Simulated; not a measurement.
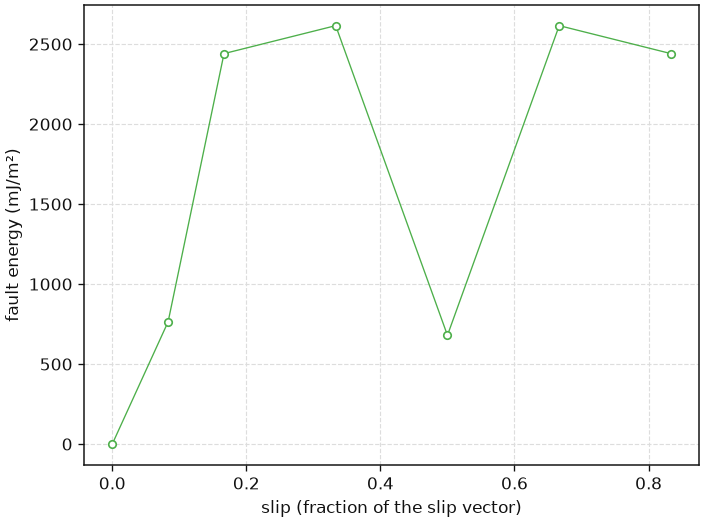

The figure shows the fault energy against slip for CoSi₂, space group Fm-3m (No. 225).

Starting cell:
```xyz
12
Lattice="-2.6799 -2.6799 0.0000 2.6799 -2.6799 0.0000 0.0000 0.0000 10.7198" Properties=species:S:1:pos:R:3 pbc="T T T"
Co    0.0000   -2.6799    2.0100
Co    0.0000    0.0000    4.6899
Co    0.0000   -2.6799    7.3698
Co    0.0000    0.0000   10.0498
Si   -1.3400   -1.3400    0.6700
Si    1.3400   -1.3400    3.3499
Si   -1.3400   -1.3400    6.0299
Si    1.3400   -1.3400    8.7098
Si   -1.3400   -1.3400    3.3499
Si    1.3400   -1.3400    6.0299
Si   -1.3400   -1.3400    8.7098
Si    1.3400   -1.3400    0.6700
```

Calculation: rigid slide of a crystal across a plane by tilting cell vector c, one fault a cell, unrelaxed, by plane-wave density functional theory with PAW datasets, free energies less that of the undisturbed cell; scalar-relativistic. Level: PBE, no spin polarisation.

wave cutoff 420 eV; k mesh 12×12×5; occupations Gaussian; smearing width 0.15 eV; k shift (0, 0, 0) (mesh steps); start relaxed; height of the cut 0 (fraction of cell vector c); slip vector (1, -1) (multiples of cell vectors a and b).

The points at slip 0.6667 and 0.8333 follow from computed ones by symmetry.

From this curve and the settings, what does the calculation give for the shear traction at the same points?

The shear traction goes from 0.00 GPa at slip 0.0000 to −36.74 GPa at 0.8333, not monotonically, with a high of 36.74 GPa at 0.1667.

```json
{"slip (fraction of the slip vector)": "0.0000", "shear traction (GPa)": "0.00"}
{"slip (fraction of the slip vector)": "0.0833", "shear traction (GPa)": "31.89"}
{"slip (fraction of the slip vector)": "0.1667", "shear traction (GPa)": "36.74"}
{"slip (fraction of the slip vector)": "0.3333", "shear traction (GPa)": "-30.76"}
{"slip (fraction of the slip vector)": "0.5000", "shear traction (GPa)": "0.02"}
{"slip (fraction of the slip vector)": "0.6667", "shear traction (GPa)": "30.76"}
{"slip (fraction of the slip vector)": "0.8333", "shear traction (GPa)": "-36.74"}
```

Keep in mind: no spin polarisation, a magnetic state may lie lower.

Run times: 5 of the runs behind this (PBE single point; inputs of 12 atoms) took 22 to 96 s of wall time each (median 89 s), on 2 threads of AMD EPYC 7R43 (Zen 3). Launch command: `dft run input.yaml --threads 2 --pin off --max-ram 5120MiB --backend cpu --events-out ev --progress --plain --runs-dir out`. The hosts were shared, and the program was a development build.
